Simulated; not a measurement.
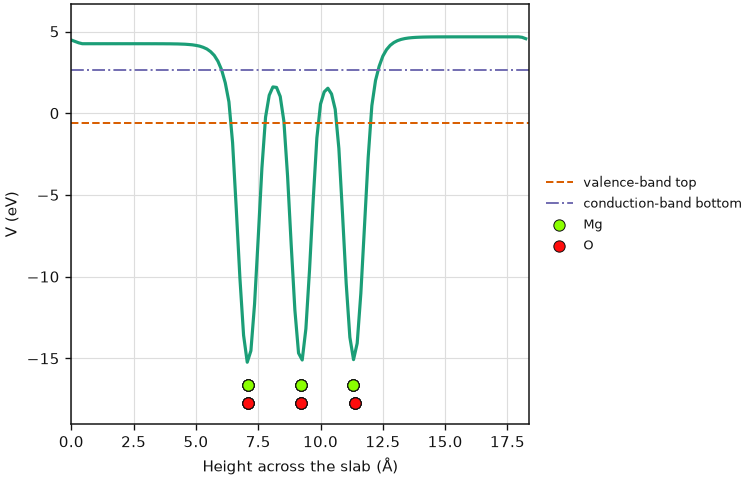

Plane-averaged electrostatic potential energy of an electron across the slab; circles at the bottom mark the heights of the atoms (positions after relaxation).

Structure: MgO (slab), 36 atoms in the cell.

Level of theory: DFT PBE, scalar-relativistic, plane waves, PAW, no spin polarisation, 2×6×1 k mesh, Gaussian smearing of 0.05 eV.

What are the ionisation potential and the electron affinity of the slab?

From the vacuum level at the right face the ionisation potential is 5.27 eV and the electron affinity 2.03 eV; at the left face they are 4.85 and 1.61 eV. The slab's gap, their difference before rounding, is 3.24 eV.

Do the two faces differ, and what does that say about the slab's dipole?

The vacuum level is 0.42 eV higher at the right than at the left, so the slab carries a dipole along its normal; the ramp in the vacuum, at or near the edge of the plot, is the dipole correction that keeps each side flat. Some atoms were held fixed in the relaxation, which can itself make the faces differ.

How thick are slab and vacuum?

The outermost atoms are 4.3 Å apart, which leaves 14.1 Å of vacuum in a cell 18.4 Å high.

Run time: a run of the PBE relaxation behind this (36 atoms in its input) took 1.8 min (wall time) on 4 threads of Intel Xeon Platinum 8488C (Sapphire Rapids), with a peak memory of 3.6 GiB. Command: `dft run input.yaml --threads 4 --pin off --max-ram 11264MiB --backend cpu --events-out ev --progress --plain --runs-dir out`. The host was shared, and the program was a development build.
